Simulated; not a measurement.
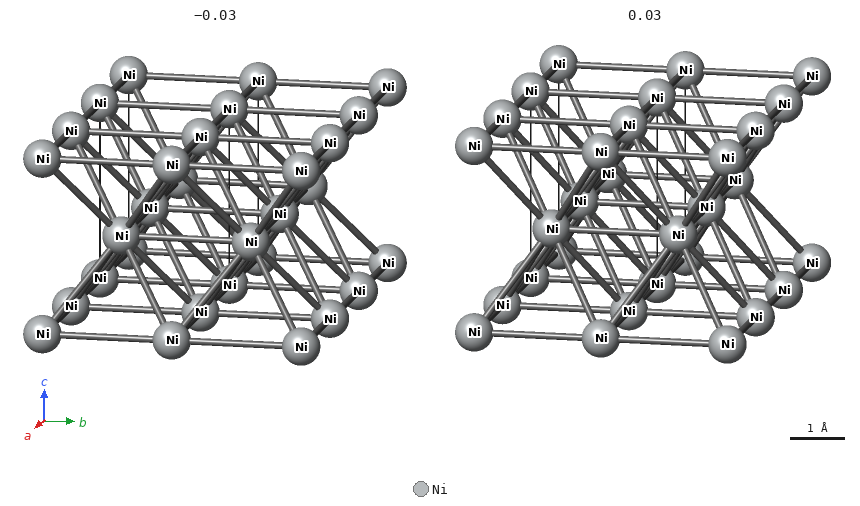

A crystal of Ni (set up in Fm-3m), under uniaxial strain along c (a, b relaxed, atoms fixed by symmetry), with energies (extrapolated to zero smearing) counted from the relaxed crystal, which is the row at zero; the cubic crystal is set up in a tetragonal cell with a = a(cubic)/√2 and c = a(cubic). The picture shows the first and the last member. Style: ball-and-stick. Shown: the cell of the calculation, repeated 3 × 2 × 1 with one cell outlined, slightly off an axis.

Computed with an electronic-structure code: DFT PBEsol, scalar-relativistic, plane waves, PAW. Set-up: plane-wave cutoff 420 eV; k-point mesh 22 × 22 × 16; occupations gaussian; smearing width 0.1 eV; collinear spin; force threshold 0.008 eV/Å.

```json
{"strain": "−0.03", "energy (meV/atom)": "5.04", "a (Å)": "2.478", "c (Å)": "3.359"}
{"strain": "−0.02", "energy (meV/atom)": "2.21", "a (Å)": "2.468", "c (Å)": "3.394"}
{"strain": "−0.01", "energy (meV/atom)": "0.53", "a (Å)": "2.458", "c (Å)": "3.429"}
{"strain": "0.0", "energy (meV/atom)": "0.00", "a (Å)": "2.449", "c (Å)": "3.463"}
{"strain": "0.01", "energy (meV/atom)": "0.70", "a (Å)": "2.440", "c (Å)": "3.498"}
{"strain": "0.02", "energy (meV/atom)": "?", "a (Å)": "?", "c (Å)": "?"}
{"strain": "0.03", "energy (meV/atom)": "5.91", "a (Å)": "2.424", "c (Å)": "3.567"}
```

Fill in the missing row.

A parabola through three neighbouring rows (0.0, 0.01, 0.03) gives, with Lagrange weights, (−0.3333)(0.00) + (1.0000)(0.70) + (0.3333)(5.91) = 2.67 meV/atom. The calculation gives 2.68 meV/atom (a = 2.432 Å, c = 3.532 Å). The estimate is 0.01 meV/atom too low. From the first member to the last: Ni–Ni 2.478 → 2.424 Å, Ni–Ni 2.427 → 2.474 Å.

The whole series:

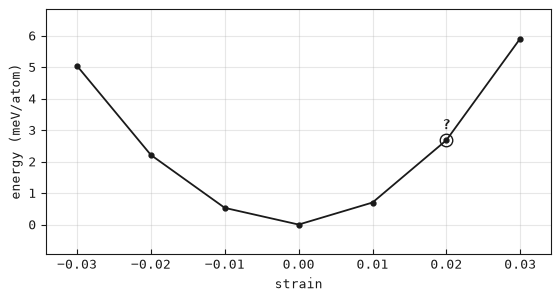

The cells carry a magnetic moment (1.3 to 1.3 μB per cell, summed over the sites, first to last member); only the order that this cell allows was tried.

Whether another phase lies lower wasn't checked.

Wall times with 2 atoms in the input, where recorded: PBEsol single point, 57 s; PBEsol cell relaxation (6 runs), 3.1 to 4.2 min each. They ran on one thread of Intel Xeon Platinum 8259CL (Skylake/Cascade Lake). Launch command: `dft run input.yaml --threads 1 --pin off --max-ram 2560MiB --backend cpu --events-out ev --progress --plain --runs-dir out`. This isn't a like-for-like benchmark. The hosts were shared, and the program was a development build.
